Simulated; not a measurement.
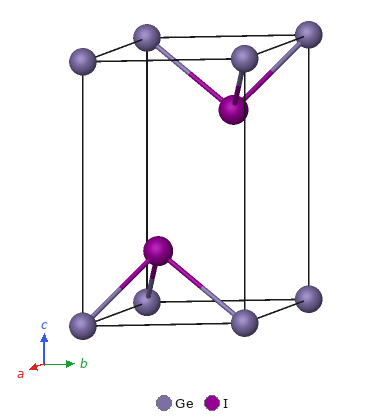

Ball-and-stick representation of a periodic structure, projected slightly off an axis. The conventional unit cell is drawn as a box. Cell: a = 4.17 Å, b = 4.17 Å, c = 6.85 Å, α = 90.00°, β = 90.00°, γ = 120.00°.

The structure is a structure as deposited in the Crystallography Open Database, scaled to 102.6 % of the listed volume; no relaxation was done. It went into a calculation with the program.

### Caption:

Formula: GeI$_{2}$. The atoms follow space group P-3m1 (No. 164); the Bravais lattice is primitive hexagonal. In terms of structure types, this is cadmium iodide (CdI₂, 1T) type. Content of the cell: 1 Ge, 2 I (Z = 1). Ge is linked to six I in an octahedral arrangement at about 3.0 Å. Each I atom has three Ge in a trigonal pyramidal arrangement at about 3.0 Å around it. The contacts within bonding distance build GeI2 layers parallel to (001).

Theory: DFT, PAW plane waves, r2SCAN. Numerical settings: 500 eV cutoff, k-points about 0.25 Å⁻¹ apart, Fermi-Dirac smearing of 0.01 eV, no spin polarisation.

### Predict the gap.

A semiconductor at this level, with a gap of 2.19 eV on the k-mesh.

### What net charge does each kind of atom have (Bader)?

Ge +0.74 e; I -0.37 e.

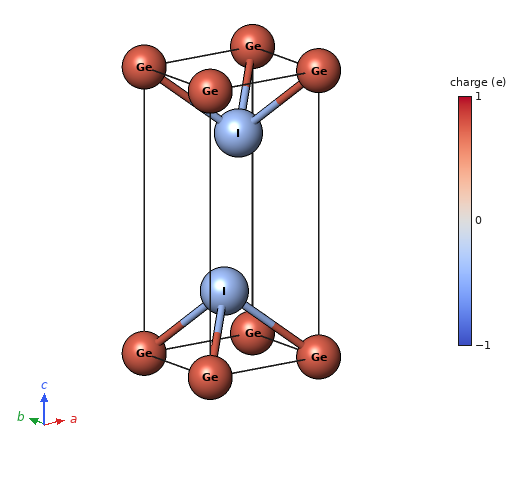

The atoms coloured by those charges. The run's cell of 3 atoms is drawn, so axes and origin can differ from the first picture.

### Is the structure relaxed at this level of theory?

No. The largest force is 0.28 eV/Å, on I. The pressure is 2.4 GPa, so the cell would expand.

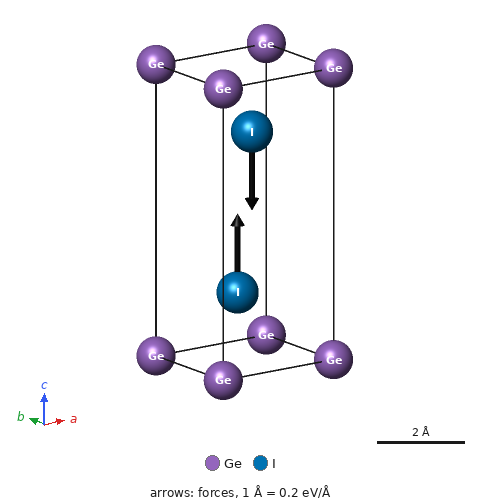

The forces as arrows. The run's cell of 3 atoms is drawn, so axes and origin can differ from the first picture.

Run time: the run behind this (3 atoms in its input) needed 43 s of wall time on one thread (processor not recorded). The program was a development build.
